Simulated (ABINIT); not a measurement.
# Phonons q calculation, with input and output: MoS$_{2}$ (part 3 of 3)

Continued. System: MoS$_{2}$ (R-3m, 3 atoms in the cell). Method: Kohn-Sham DFT of a periodic cell, LDA, HGH LDA, no spin polarisation (ABINIT 10.8.3); cutoff 870.76 eV, 8×8×8 k-mesh, fermi-dirac of 0.05 eV. The structure derives from an entry of the Crystallography Open Database.

Geometry of the input (Å; fractional positions):
```
1.5855  0.9154  6.1150
-1.5855  0.9154  6.1150
0.0000  -1.8308  6.1150
Mo 0.0000  0.0000  0.0000
S  0.2500  0.2500  0.2500
S  0.7500  0.7500  0.7500
```

## Output, continued
```
   2    1   1    1        -0.1123214522         0.0000001426
   2    1   2    1        -0.0217763516         0.0000000824
   2    1   3    1        -0.0152268880        -0.0000006063
   2    1   1    2         0.0290195436        -0.0000008360
   2    1   2    2        -0.0330566270         0.0000008035
   2    1   3    2         0.0524927067        -0.0000008134
   2    1   1    3        -0.0290195436         0.0000008360
   2    1   2    3         0.0330566270        -0.0000008035
   2    1   3    3        -0.0524927067         0.0000008134

   3    1   1    1        -0.0263746916         0.0000010075
   3    1   2    1        -0.0152274353         0.0000005817
   3    1   3    1         0.1670060706        -0.0000000148
   3    1   1    2         0.0449532453        -0.0000014326
   3    1   2    2         0.0259537683        -0.0000008271
   3    1   3    2        -0.0420553623        -0.0000010245
   3    1   1    3        -0.0449532453         0.0000014326
   3    1   2    3        -0.0259537683         0.0000008271
   3    1   3    3         0.0420553623         0.0000010245

   1    2   1    1         0.0004521382         0.0000000420
   1    2   2    1         0.0290194355         0.0000007664
   1    2   3    1         0.0449532129         0.0000014559
   1    2   1    2         0.1217009218        -0.0000000192
   1    2   2    2         0.0188212545        -0.0000000111
   1    2   3    2         0.0015238710        -0.0000002361
   1    2   1    3         0.0186885440         0.0000000005
   1    2   2    3         0.0021646303        -0.0000000003
   1    2   3    3        -0.0083832675        -0.0000001526

   2    2   1    1         0.0290194355         0.0000007664
   2    2   2    1        -0.0330566197        -0.0000008430
   2    2   3    1         0.0259537496         0.0000008406
   2    2   1    2         0.0188212545        -0.0000000111
   2    2   2    2         0.0999680092        -0.0000000064
   2    2   3    2         0.0008798073        -0.0000001363
   2    2   1    3         0.0021646303        -0.0000000003
   2    2   2    3         0.0161890443         0.0000000009
   2    2   3    3        -0.0048400818        -0.0000000881

   3    2   1    1         0.0909200787         0.0000014088
   3    2   2    1         0.0524927319         0.0000008134
   3    2   3    1        -0.0420553516         0.0000010321
   3    2   1    2         0.0015240694         0.0000002394
   3    2   2    2         0.0008799219         0.0000001382
   3    2   3    2         0.1396842455         0.0000000011
   3    2   1    3        -0.0083832675         0.0000001524
   3    2   2    3        -0.0048400818         0.0000000880
   3    2   3    3         0.0033265208         0.0000000000

   1    3   1    1        -0.0004521382        -0.0000000420
   1    3   2    1        -0.0290194355        -0.0000007664
   1    3   3    1        -0.0449532129        -0.0000014559
   1    3   1    2         0.0186885440         0.0000000005
   1    3   2    2         0.0021646303        -0.0000000003
   1    3   3    2        -0.0083832675        -0.0000001526
   1    3   1    3         0.1217009218        -0.0000000192
   1    3   2    3         0.0188212545        -0.0000000111
   1    3   3    3         0.0015238710        -0.0000002361

   2    3   1    1        -0.0290194355        -0.0000007664
   2    3   2    1         0.0330566197         0.0000008430
   2    3   3    1        -0.0259537496        -0.0000008406
   2    3   1    2         0.0021646303        -0.0000000003
   2    3   2    2         0.0161890443         0.0000000009
   2    3   3    2        -0.0048400818        -0.0000000881
   2    3   1    3         0.0188212545        -0.0000000111
   2    3   2    3         0.0999680092        -0.0000000064
   2    3   3    3         0.0008798073        -0.0000001363

   3    3   1    1        -0.0909200787        -0.0000014088
   3    3   2    1        -0.0524927319        -0.0000008134
   3    3   3    1         0.0420553516        -0.0000010321
   3    3   1    2        -0.0083832675         0.0000001524
   3    3   2    2        -0.0048400818         0.0000000880
   3    3   3    2         0.0033265208         0.0000000000
   3    3   1    3         0.0015240694         0.0000002394
   3    3   2    3         0.0008799219         0.0000001382
   3    3   3    3         0.1396842455         0.0000000011

  Phonon wavevector (reduced coordinates) :  0.50000  0.00000  0.00000
 Phonon energies in Hartree :
  -1.330548E-03 -3.265626E-04  6.235495E-04  1.273454E-03  1.334134E-03
   1.522181E-03  1.539430E-03  1.638842E-03  1.744174E-03
 Phonon frequencies in cm-1    :
  -2.920216E+02 -7.167221E+01  1.368533E+02  2.794909E+02  2.928086E+02
   3.340802E+02  3.378659E+02  3.596842E+02  3.828020E+02

================================================================================
== DATASET  3 ==================================================================

--- !DatasetInfo
iteration_state: {dtset: 3, }
dimensions: {natom: 3, nkpt: 512, mband: 17, nsppol: 1, nspinor: 1, nspden: 1, mpw: 3143, }
cutoff_energies: {ecut:  32.0, pawecutdg:  -1.0, }
electrons: {nelect:   1.80000000E+01, charge:   0.00000000E+00, occopt:   3.00000000E+00, tsmear:   1.83747000E-03, }
meta: {optdriver: 1, rfphon: 1, }
...

 mkfilename : getwfk/=0, take file _WFK from output of DATASET   1.

 Exchange-correlation functional for the present dataset will be:
  LDA: Perdew-Wang 92 LSD fit to Ceperley-Alder data - ixc=7
  J.P.Perdew and Y.Wang, PRB 45, 13244 (1992)

 Real(R)+Recip(G) space primitive vectors, cartesian coordinates (Bohr,Bohr^-1):
 R(1)=  2.9961608  1.7298342 11.5556690  G(1)=  0.1668802  0.0963483  0.0288459
 R(2)= -2.9961608  1.7298342 11.5556690  G(2)= -0.1668802  0.0963483  0.0288459
 R(3)=  0.0000000 -3.4596685 11.5556690  G(3)=  0.0000000 -0.1926967  0.0288459
 Unit cell volume ucvol=  3.5934859E+02 bohr^3
 Angles (23,13,12)=  2.87642072E+01  2.87642072E+01  2.87642072E+01 degrees
 setup1 : take into account q-point for computing boxcut.

 getcut: wavevector=  0.5000  0.5000  0.5000  ngfft=  64  64  64
         ecut(hartree)=     32.000   => boxcut(ratio)=   2.05107
--------------------------------------------------------------------------------

 ==>  initialize data related to q vector <==

 The list of irreducible perturbations for this q vector is:
    1)    idir= 1    ipert=   1
    2)    idir= 1    ipert=   2

================================================================================

 The perturbation idir=   2  ipert=   1 is
 symmetric of a previously calculated perturbation.
 So, its SCF calculation is not needed.

 The perturbation idir=   3  ipert=   1 is
 symmetric of a previously calculated perturbation.
 So, its SCF calculation is not needed.

 The perturbation idir=   2  ipert=   2 is
 symmetric of a previously calculated perturbation.
 So, its SCF calculation is not needed.

 The perturbation idir=   3  ipert=   2 is
 symmetric of a previously calculated perturbation.
 So, its SCF calculation is not needed.

 The perturbation idir=   1  ipert=   3 is
 symmetric of a previously calculated perturbation.
 So, its SCF calculation is not needed.

 The perturbation idir=   2  ipert=   3 is
 symmetric of a previously calculated perturbation.
 So, its SCF calculation is not needed.

 The perturbation idir=   3  ipert=   3 is
 symmetric of a previously calculated perturbation.
 So, its SCF calculation is not needed.

--------------------------------------------------------------------------------
 Perturbation wavevector (in red.coord.)   0.500000  0.500000  0.500000
 Perturbation : displacement of atom   1   along direction   1
 Found     2 symmetries that leave the perturbation invariant.
 symkpt : the number of k-points, thanks to the symmetries,
 is reduced to   288 .

--------------------------------------------------------------------------------

--------------------------------------------------------------------------------

 dfpt_looppert : total number of electrons, from k and k+q
  fully or partially occupied states are    1.800000E+01 and    1.800000E+01.
 Initialisation of the first-order wave-functions :
  ireadwf=   0

--- !BeginCycle
iteration_state: {dtset: 3, }
solver: {iscf: 7, nstep: 80, nline: 4, wfoptalg: 0, }
tolerances: {tolvrs: 1.00E-08, }
...

     iter   2DEtotal(Ha)        deltaE(Ha) residm    vres2
-ETOT  1   33788.022178132      2.874E+04 4.945E+02 4.263E+09
 ETOT  2   1649.3275502761     -3.214E+04 4.909E+02 6.970E+07
 ETOT  3   1067.3190104386     -5.820E+02 2.208E+01 1.359E+08
 ETOT  4   45.181665187254     -1.022E+03 1.167E+01 1.722E+06
 ETOT  5   32.760351431116     -1.242E+01 2.210E+00 3.976E+03
 ETOT  6   32.695933888656     -6.442E-02 1.565E-01 4.691E+02
 ETOT  7   32.691814509657     -4.119E-03 5.544E-02 6.649E+01
 ETOT  8   32.695319430578      3.505E-03 3.817E-03 4.567E+02
 ETOT  9   32.691201666898     -4.118E-03 2.367E-03 4.874E-02
 ETOT 10   32.691201105712     -5.612E-07 1.828E-04 3.403E-04
 ETOT 11   32.691201097240     -8.472E-09 1.596E-04 9.596E-05
 ETOT 12   32.691201095748     -1.492E-09 1.200E-05 1.176E-05
 ETOT 13   32.691201095947      1.992E-10 1.100E-05 7.235E-05
 ETOT 14   32.691201095448     -4.984E-10 8.022E-07 1.235E-05
 ETOT 15   32.691201095317     -1.319E-10 7.580E-07 4.129E-08
 ETOT 16   32.691201095268     -4.820E-11 5.409E-08 8.832E-09

 At SCF step   16       vres2   =  8.83E-09 < tolvrs=  1.00E-08 =>converged.
================================================================================

 ----iterations are completed or convergence reached----

 Mean square residual over all n,k,spin=   86.448E-12; max=  54.093E-09

 2DEtotal=    0.3269120110E+02 Ha. Also 2DEtotal=    0.889572899848E+03 eV
    (2DErelax=   -5.0197833886E+03 Ha. 2DEnonrelax=    5.0524745897E+03 Ha)
    (  non-var. 2DEtotal :    3.2691205513E+01 Ha)

--------------------------------------------------------------------------------
 Perturbation wavevector (in red.coord.)   0.500000  0.500000  0.500000
 Perturbation : displacement of atom   2   along direction   1
 Found     2 symmetries that leave the perturbation invariant.
 symkpt : the number of k-points, thanks to the symmetries,
 is reduced to   288 .

--------------------------------------------------------------------------------

--------------------------------------------------------------------------------

 dfpt_looppert : total number of electrons, from k and k+q
  fully or partially occupied states are    1.800000E+01 and    1.800000E+01.
 Initialisation of the first-order wave-functions :
  ireadwf=   0

--- !BeginCycle
iteration_state: {dtset: 3, }
solver: {iscf: 7, nstep: 80, nline: 4, wfoptalg: 0, }
tolerances: {tolvrs: 1.00E-08, }
...

     iter   2DEtotal(Ha)        deltaE(Ha) residm    vres2
-ETOT  1   202037.00691398      2.008E+05 3.606E+02 2.434E+10
 ETOT  2   1244015.9764700      1.042E+06 8.718E+02 1.405E+11
 ETOT  3   10845.598974555     -1.233E+06 2.847E+02 1.049E+09
 ETOT  4   436.73041998062     -1.041E+04 2.762E+01 4.754E+07
 ETOT  5   81.771769534700     -3.550E+02 3.562E+00 7.988E+06
 ETOT  6   36.701004739577     -4.507E+01 2.133E+00 1.788E+06
 ETOT  7   20.341021891117     -1.636E+01 1.648E-01 3.945E+04
 ETOT  8   20.023257250079     -3.178E-01 8.029E-02 1.874E+02
 ETOT  9   20.025924120395      2.667E-03 9.121E-03 5.306E+02
 ETOT 10   20.021828509030     -4.096E-03 4.629E-03 7.611E+01
 ETOT 11   20.021126944840     -7.016E-04 4.971E-04 5.179E-03
 ETOT 12   20.021126868980     -7.586E-08 2.624E-04 5.234E-03
 ETOT 13   20.021126823137     -4.584E-08 2.732E-05 6.688E-05
 ETOT 14   20.021126820063     -3.075E-09 1.520E-05 1.398E-05
 ETOT 15   20.021126819871     -1.919E-10 1.522E-06 1.506E-06
 ETOT 16   20.021126819884      1.319E-11 8.882E-07 4.566E-07
 ETOT 17   20.021126819860     -2.410E-11 8.573E-08 8.014E-08
 ETOT 18   20.021126819881      2.115E-11 5.208E-08 8.452E-09

 At SCF step   18       vres2   =  8.45E-09 < tolvrs=  1.00E-08 =>converged.
================================================================================

 ----iterations are completed or convergence reached----

 Mean square residual over all n,k,spin=   95.770E-12; max=  52.083E-09

 2DEtotal=    0.2002112682E+02 Ha. Also 2DEtotal=    0.544802614976E+03 eV
    (2DErelax=   -1.2565823063E+03 Ha. 2DEnonrelax=    1.2766034331E+03 Ha)
    (  non-var. 2DEtotal :    2.0021128607E+01 Ha)

================================================================================

 ---- first-order wavefunction calculations are completed ----

 ==> Compute Derivative Database <==

  Dynamical matrix, in cartesian coordinates,
   if specified in the inputs, asr has been imposed
     j1       j2             matrix element
  dir pert dir pert     real part    imaginary part

   1    1   1    1         0.0834082947         0.0000000000
   1    1   1    2         0.0399540354        -0.0000014608
   1    1   1    3        -0.0399540354         0.0000014608

   2    1   2    1         0.0834082947         0.0000000000
   2    1   2    2         0.0399540354        -0.0000014608
   2    1   2    3        -0.0399540354         0.0000014608

   3    1   3    1         0.2373402101         0.0000000000
   3    1   3    2         0.1156808405        -0.0000015681
   3    1   3    3        -0.1156808405         0.0000015681

   1    2   1    1         0.0399540527         0.0000014831
   1    2   1    2         0.0640117158         0.0000000000
   1    2   1    3         0.0244437629        -0.0000000322

   2    2   2    1         0.0399540527         0.0000014831
   2    2   2    2         0.0640117158         0.0000000000
   2    2   2    3         0.0244437629        -0.0000000322

   3    2   3    1         0.1156808413         0.0000015691
   3    2   3    2         0.1441956884         0.0000000000
   3    2   3    3         0.0289028010        -0.0000000014

   1    3   1    1        -0.0399540527        -0.0000014831
   1    3   1    2         0.0244437629        -0.0000000322
   1    3   1    3         0.0640117158         0.0000000000

   2    3   2    1        -0.0399540527        -0.0000014831
   2    3   2    2         0.0244437629        -0.0000000322
   2    3   2    3         0.0640117158         0.0000000000

   3    3   3    1        -0.1156808413        -0.0000015691
   3    3   3    2         0.0289028010        -0.0000000014
   3    3   3    3         0.1441956884         0.0000000000

  Phonon wavevector (reduced coordinates) :  0.50000  0.50000  0.50000
 Phonon energies in Hartree :
   9.591293E-05  9.591293E-05  1.330726E-04  1.069882E-03  1.069882E-03
   1.230155E-03  1.230155E-03  1.720855E-03  1.819836E-03
 Phonon frequencies in cm-1    :
   2.105046E+01  2.105046E+01  2.920607E+01  2.348119E+02  2.348119E+02
   2.699879E+02  2.699879E+02  3.776839E+02  3.994078E+02

== END DATASET(S) ==============================================================
================================================================================

 -outvars: echo values of variables after computation  --------
            acell      1.0000000000E+00  1.0000000000E+00  1.0000000000E+00 Bohr
           etotal1    -2.8590965040E+01
           etotal2     1.9778719552E+01
           etotal3     2.0021126820E+01
            fcart1    -0.0000000000E+00 -0.0000000000E+00 -0.0000000000E+00
                       1.6949690113E-17 -3.2599602840E-18 -1.9150902698E-02
                      -1.6949690113E-17  3.2599602840E-18  1.9150902698E-02
            fcart2     0.0000000000E+00  0.0000000000E+00  0.0000000000E+00
                       0.0000000000E+00  0.0000000000E+00  0.0000000000E+00
                       0.0000000000E+00  0.0000000000E+00  0.0000000000E+00
            fcart3     0.0000000000E+00  0.0000000000E+00  0.0000000000E+00
                       0.0000000000E+00  0.0000000000E+00  0.0000000000E+00
                       0.0000000000E+00  0.0000000000E+00  0.0000000000E+00
            rprim      2.9961607706E+00  1.7298342274E+00  1.1555668953E+01
                      -2.9961607706E+00  1.7298342274E+00  1.1555668953E+01
                       0.0000000000E+00 -3.4596684549E+00  1.1555668953E+01
           strten1    -1.0747119277E-05 -1.0747119201E-05 -1.9351926646E-04
                       2.3869752817E-14  0.0000000000E+00  0.0000000000E+00
           strten2     0.0000000000E+00  0.0000000000E+00  0.0000000000E+00
                       0.0000000000E+00  0.0000000000E+00  0.0000000000E+00
           strten3     0.0000000000E+00  0.0000000000E+00  0.0000000000E+00
                       0.0000000000E+00  0.0000000000E+00  0.0000000000E+00
           xangst      0.0000000000E+00  0.0000000000E+00  0.0000000000E+00
                       2.9262457892E-17 -1.3229313857E-11  4.5862474969E+00
                       1.1727538811E-16 -3.9688176574E-11  1.3758742491E+01
             xred      0.0000000000E+00  0.0000000000E+00  0.0000000000E+00
                       2.5000000000E-01  2.5000000000E-01  2.5000000000E-01
                       7.5000000000E-01  7.5000000000E-01  7.5000000000E-01
 Calculation completed.
```

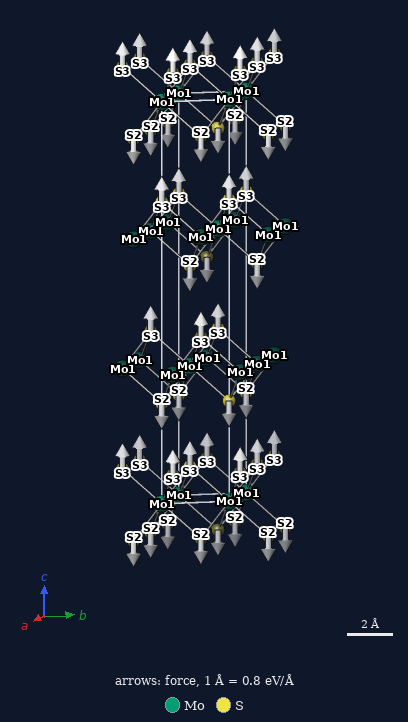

**Figure 1.** Forces on the atoms as white arrows (ball-and-stick view of the cell 3 times as large as that of the calculation, set on its symmetry axes, seen slightly off an axis; neighbours outside the cell are drawn fainter; atoms are numbered from 1 in the order of the input). The largest act on S2, S3 (0.98 eV/Å). The geometry is not a stationary point of this energy.

## Results in brief

| quantity | value |
| --- | --- |
| outcome | converged |
| space group (tolerance 0.01 Å) | R-3m (166) |
| electrons treated | 18 |
| free energy | −777.9998 eV |
| Fermi energy | 4.559 eV |
| gap on the k-point mesh | none (metallic) |
| pressure | 2.11 GPa |
| largest force (length of the vector) | 0.985 eV/Å |
| wall time | 31 min (CPU time 2 h) |
| peak memory | 2 GiB |

Further notes kept with the run: chneut/=0 not allowed with q/=0 => chneut reset to 0 locally; asr/=0 not allowed with q/=0 => asr reset to 0 locally. Points of doubt noted for this run: atoms not at rest; cutoff too low for stress; k mesh coarse for metal response.

Hardware: 4 MPI ranks of AMD EPYC 9R45 (Zen 5). The host was shared with other jobs.
